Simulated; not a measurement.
System: Hf2Ni.

Space group I4/mcm; spin-polarised.

Input file:

```
crystal:
  lattice:
    - [-3.2025, 3.2025, 2.626]
    - [3.2025, -3.2025, 2.626]
    - [3.2025, 3.2025, -2.626]
  atoms:
    - { symbol: Hf, position: [0.663, 0.163, 0.826] }
    - { symbol: Hf, position: [0.163, 0.337, 0.5] }
    - { symbol: Hf, position: [0.337, 0.837, 0.174] }
    - { symbol: Hf, position: [0.837, 0.663, 0.5] }
    - { symbol: Ni, position: [0.25, 0.25, 0.0], spin: 2.0 }
    - { symbol: Ni, position: [0.75, 0.75, 0.0], spin: 2.0 }
magnetization:
  spin_polarized: true
basis:
  ecutwfc: 500
  fft_grid_basis: typed
kpoints:
  mp_grid: { grid: [8, 8, 8] }
hamiltonian:
  xc: r2scan
  pseudopotentials: { kind: paw }
scf:
  occupations: { method: gaussian, width: 0.05 }
output:
  forces: true
  stress: true
  eigenvalues: true
  bader: true
  write_density: true
  volumetric_format: npy
  populations: true
  elf: true
```

Run with:

```sh
dft run input.yaml --threads 2 --pin off --max-ram 4096MiB --backend cpu --events-out ev --progress --plain --runs-dir out
```

The picture shows the conventional cell (a = 6.41 Å, b = 6.41 Å, c = 5.25 Å, α = 90.00°, β = 90.00°, γ = 90.00°).

These are results of DFT r2SCAN, scalar-relativistic, plane waves, PAW, not measurements.

> Predict the deformation density (crystal less neutral atoms): where will charge gather?

Ni–Ni (2.63 Å): Δρ is +0.04 e/Å³ at the midpoint.
- Hf–Ni (2.73 Å): Δρ is +0.006 e/Å³ at the midpoint.
- Hf–Hf (2.95 Å): Δρ is −0.02 e/Å³ at the midpoint.
- Over the whole cell, outside the masked cores, the largest gain, 0.04 e/Å³, lies 2.0 Å from a hafnium nucleus, and the largest loss, 0.07 e/Å³, lies 1.1 Å from a hafnium nucleus.
- The rearranged charge, half the integral of |Δρ|, is about 0.23 e an atom.

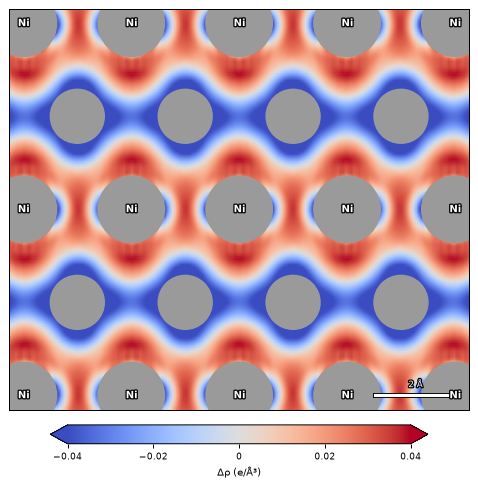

Computed deformation density: a map on the (110) plane of the conventional cell, with grey discs over the atomic cores.

Cores are masked to 1.0 Å (Hf) and 0.8 Å (Ni).

Core electrons are frozen (PAW), so the fields are smoothed inside the atomic spheres.

Time and hardware: the run behind this (6 atoms in its input) took 6.3 min on 2 threads of Arm Neoverse N1, with a peak memory of 1.4 GiB. The host was shared, so the time is rough. The program was a development build.
